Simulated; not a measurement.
Consider Ge₁₆H₂Se (slab).

The calculation's input:

```
crystal:
  lattice:
    - [8.0601468099, 0.0, 0.0]
    - [0.0, 5.6993844666, 0.0]
    - [0.0, 0.0, 25.1258101074]
  atoms:
    - { symbol: Ge, position: [0.25, 0.0, 0.3183976941] }
    - { symbol: Ge, position: [0.75, 0.0, 0.3183976941] }
    - { symbol: Ge, position: [0.5, 0.25, 0.3183976941] }
    - { symbol: Ge, position: [0.0, 0.25, 0.3183976941] }
    - { symbol: Ge, position: [0.5, 0.5, 0.398595574] }
    - { symbol: Ge, position: [0.0, 0.5, 0.398595574] }
    - { symbol: Ge, position: [0.75, 0.75, 0.398595574] }
    - { symbol: Ge, position: [0.25, 0.75, 0.398595574] }
    - { symbol: Ge, position: [0.75, -0.0021244953, 0.4816007002] }
    - { symbol: Ge, position: [0.25, -0.0021244953, 0.4816007002] }
    - { symbol: Ge, position: [0.0, 0.2521244953, 0.4816007002] }
    - { symbol: Ge, position: [0.5, 0.2521244953, 0.4816007002] }
    - { symbol: Ge, position: [0.0, 0.4985261271, 0.5623576944] }
    - { symbol: Ge, position: [0.5, 0.4985261271, 0.5623576944] }
    - { symbol: Ge, position: [0.25, 0.7514738729, 0.5623576944] }
    - { symbol: Ge, position: [0.75, 0.7514738729, 0.5623576944] }
    - { symbol: Se, position: [0.375, 0.625, 0.692900749] }
    - { symbol: H, position: [0.2395425298, 0.620663269, 0.7359122974] }
    - { symbol: H, position: [0.5104574702, 0.629336731, 0.7359122974] }
basis:
  ecutwfc: 420
kpoints:
  mp_grid: { grid: [3, 4, 1] }
hamiltonian:
  xc: pbe
  dispersion: d3bj
scf:
  occupations: { method: gaussian, width: 0.1 }
output:
  forces: true
  eigenvalues: true
  write_density: true
  write_potential: true
  elf: true
  volumetric_format: npy
relax:
  adjacent_minimum: "off"
  f_tol: 0.04
  max_steps: 100
  constraints: [{ sites: [0, 1, 2, 3, 4, 5, 6, 7] }]
efield:
  axis: 3
  dipole_correction: true
  ramp_width: 0.04
```

Launched as:

```sh
dft run input.yaml --threads 4 --pin off --max-ram 10240MiB --backend cpu --events-out ev --progress --plain --runs-dir out
```

The fields are those of the run's last geometry, not of the input's.

All numbers below come from DFT PBE+D3(BJ), scalar-relativistic, plane waves, PAW.

Q: Predict the valence pseudo-density and electron localisation function between the atoms.

A: Se–H (1.48 Å): ρ is about 1.5 e/Å³ halfway; the ELF climbs to about 1 towards the hydrogen, as it does in any bond to H: an ordinary covalent bond to hydrogen.
Ge–Ge (2.47 Å): ρ is about 0.48 e/Å³ halfway; the ELF peaks at about 0.70 between the atoms.
Ge–Ge (2.54 Å): ρ is about 0.42 e/Å³ halfway; the ELF peaks at about 0.75 between the atoms.

Q: Metal or insulator at this level of theory?

A: It has no gap at the Fermi level in this calculation.

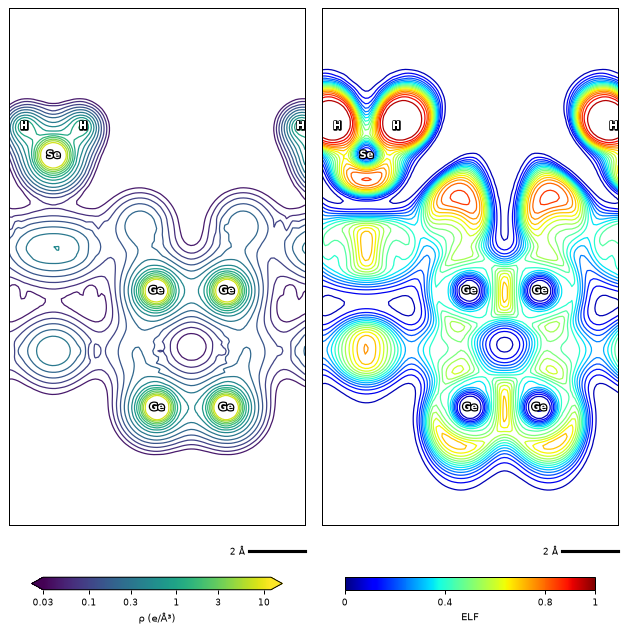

Computed valence pseudo-density and electron localisation function on the (11̄0) plane of the calculation cell, a cut from vacuum to vacuum, in this order. 

The density is the valence pseudo-density of a PAW calculation; it isn't the true density close to the nuclei.

Cost: the PBE+D3(BJ) relaxation behind this (19 atoms in its input) took 10 min of wall time on 4 threads of Arm Neoverse V2, with a peak memory of 3.5 GiB. The host was shared with other jobs. The program was a development build.
